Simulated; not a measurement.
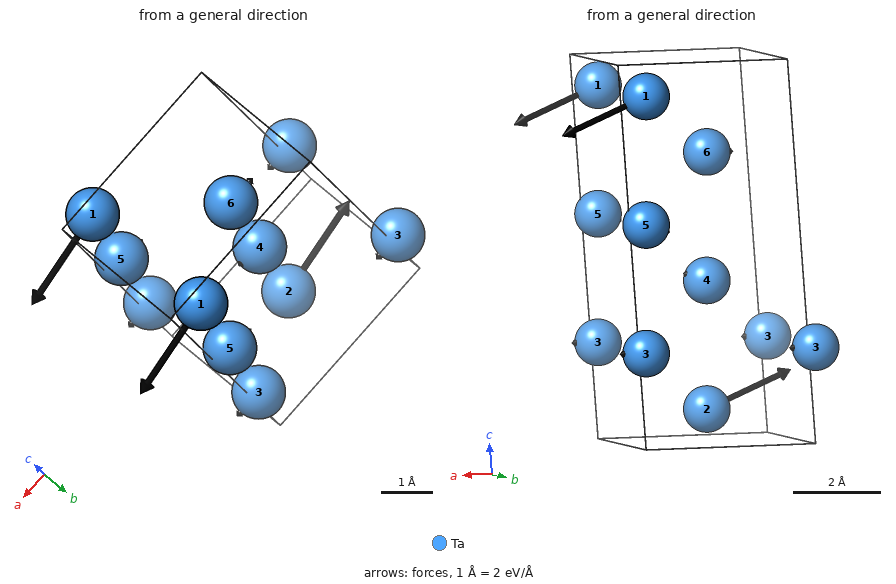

The figure gives a spheres-only picture of the atoms, viewed from two general directions. Thin lines show the simulation cell, with boundary atoms drawn in all their periodic places. The arrows are the computed forces on the atoms.

System: Ta. Electronic-structure method: DFT PBEsol, scalar-relativistic, plane waves, PAW. Parameters: wavefunction cutoff 420 eV, the zone sampled with 11×16×6 points, Gaussian smearing of 0.15 eV, no spin polarisation.

Do the forces show a relaxed structure?

No. The atoms still feel forces of up to about 3.5 eV/Å, far above a usual threshold of 0.01 to 0.03 eV/Å.

Which atom is pushed hardest?

Ta1 and Ta2, about 3.5 eV/Å.

Starting structure: a structure as deposited in the Crystallography Open Database. The cell was then strained or its atoms displaced on purpose. An electronic-structure calculation with the program was run on it.

Time and hardware: the PBEsol single point behind this (6 atoms in its input) took 40 s of wall time on 2 threads of Arm Neoverse V1, with a peak memory of 1.1 GiB. The host was shared, so the time is rough. The program was a development build.
